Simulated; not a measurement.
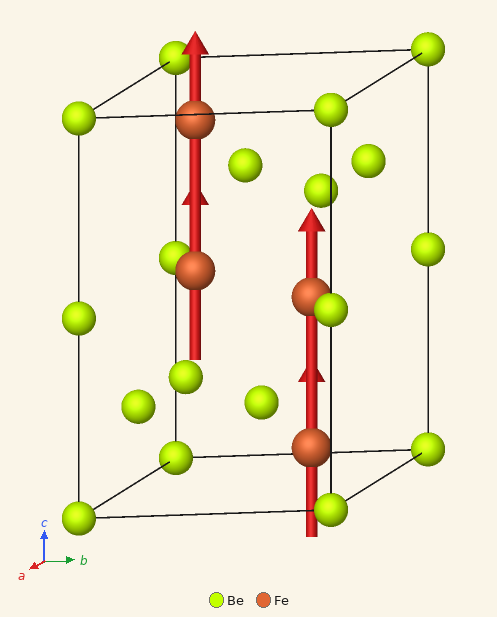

The image is a spheres-only drawing of a crystal, viewed slightly off an axis. Atoms at the boundary of the simulation cell (the box) are drawn once for each face, edge or corner they touch. Arrows are the site magnetic moments above 0.25 μB; longer means larger, and red and blue are up and down (without spin-orbit coupling the axis itself is arbitrary).

This is the state reached for Be2Fe. Results below were computed with DFT PBE, scalar-relativistic, plane waves, PAW; the settings were a 420 eV plane-wave basis, a 12×12×6 k-point grid, Gaussian smearing of 0.1 eV, collinear spins.

Q: How are the moments ordered?

A: Ferromagnetic (within this cell). Site moments: 4 Fe +1.9 μB. The net spin moment of the whole cell is 7.2 μB, including what lies between the atoms and on sites without an arrow.

The initial geometry was a structure listed in the Materials Project. It was relaxed with DFT PBE, scalar-relativistic, plane waves, PAW.

The PBE cell relaxation behind this (12 atoms in its input) needed 4.6 min of wall time on one thread of Arm Neoverse V2, with a peak memory of 0.86 GiB. The host was shared with other jobs. The program was a development build.
